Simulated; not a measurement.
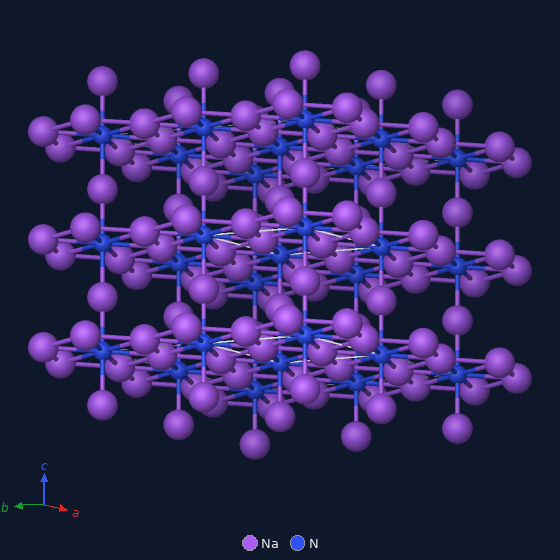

Na₃N (space group P6/mmm, No. 191). Coordinates: coordinates from a relaxation with DFT PBE, scalar-relativistic, plane waves, PAW.

Bonds are taken as N–Na below 2.9 Å and Na–Na below 2.9 Å; no other contact counts. Simplification: prune 0- and 1-connected atoms, fold 2-connected ones into links.

**What kind of net remains, and which atoms are its nodes?**

A binodal (6,8)-connected, three-periodic net: Na(2c) is a 6-connected node; N is an 8-connected node, in the ratio 2:1. Na(1b) becomes part of the edges.

**Is the net interpenetrated?**

It is a single net, without interpenetration.

**Give the first four terms of the coordination sequence (nodes one, two, three … edges away).**

Na(2c): 6, 18, 56, 98; N: 8, 26, 56, 98.

The simplified net, drawn on the atoms' positions. Nodes are coloured by topological kind. Edges to nodes outside the piece are drawn as stubs.

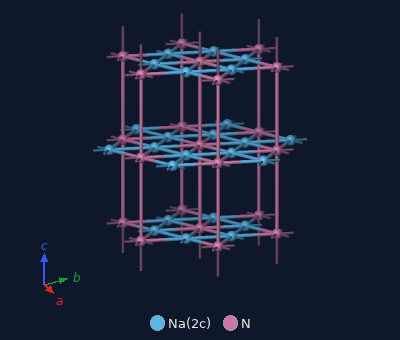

The PBE cell relaxation behind this (4 atoms in its input) took 35 s of wall time on one thread (processor not recorded). The program was a development build.
